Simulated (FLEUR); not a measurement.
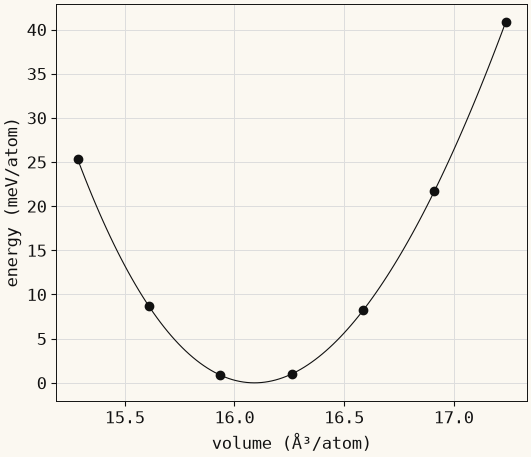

Figure. Energy against volume for TiPt, space group Pm-3m (No. 221).

A third-order Birch–Murnaghan fit gives V0 = 16.09 Å³/atom, B0 = 182 GPa and B′ = 4.6. The energy is 25.29 meV/atom at volume 15.29 Å³/atom and 40.84 meV/atom at 17.24 Å³/atom; the lowest computed point is at volume 15.94 Å³/atom (0.86 meV/atom).

Computed with FLEUR MaX-R8.1 (later development tree): all-electron LAPW DFT, no spin polarisation; energies at scaled volumes of the given cell, shape and fractions fixed, counted from the fit's minimum, third-order Birch-Murnaghan fit. Level: PBE.

- k mesh: 8×8×8
- occupations: Fermi–Dirac
- smearing width: 0.05 eV
- potentials: all electron
- program settings: basis FLAPW, kmax 4.78 1/bohr

Cell as given: a = 3.192 Å, b = 3.192 Å, c = 3.192 Å, α = 90.00°, β = 90.00°, γ = 90.00°; 2 atoms.

Limits of the calculation: spin-orbit coupling left out, heavy elements.
